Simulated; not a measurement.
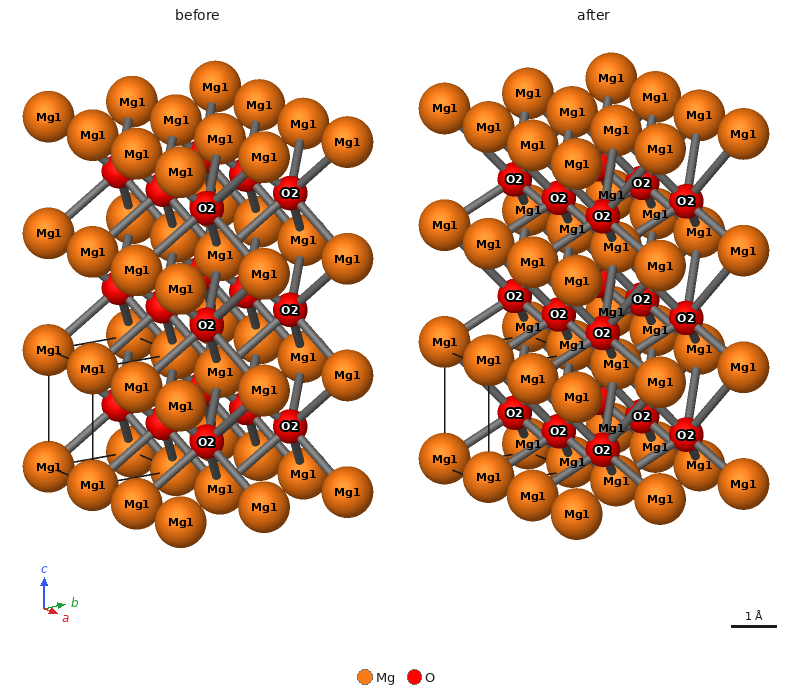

Left: a symmetric starting cell of MgO. Right: the same structure after one change, at the same scale. A ball-and-stick model of the cell of the calculation, repeated 3 × 2 × 3 with one cell outlined, seen slightly off an axis.

Theory: DFT PBEsol, scalar-relativistic, plane waves, PAW. Settings: plane-wave cutoff 420 eV; k-point mesh 12 × 12 × 10; occupations gaussian; smearing width 0.02 eV; no spin polarisation.

Which change leads from the left to the right?

Answer. Atoms are displaced by 0.19 Å: Mg1 0.19 Å along +c, O2 0.19 Å along −c. No relaxation follows. The starting cell wasn't computed here and needn't be at equilibrium, so the pressure needn't be due to the change alone.

How do the computed properties respond?

Answer. The pressure is 7.8 GPa (not all of it need come from the change, since the unchanged cell can be under pressure at this level too). The principal stresses (compression positive) are 8.8 GPa along c and 7.3 GPa across it. The largest forces, 1.4 eV/Å, act on Mg1 and O2; on O2 it points along +c. The forces point straight back along the displacements (cosine −1.00). Among the bonded contacts that change: Mg–O 2.162 → 1.951 to 2.412 Å. The space group (tolerance 0.01 Å) goes from P-6m2 (No. 187) to P3m1 (No. 156).

Cost: the PBEsol single point behind this (2 atoms in its input) took 2.9 s (wall time) on one thread (processor not recorded). The command was `dft run input.yaml --threads 1 --pin off --max-ram 1331MiB --backend cpu --events-out ev --progress --plain --runs-dir out`. The program was a development build.
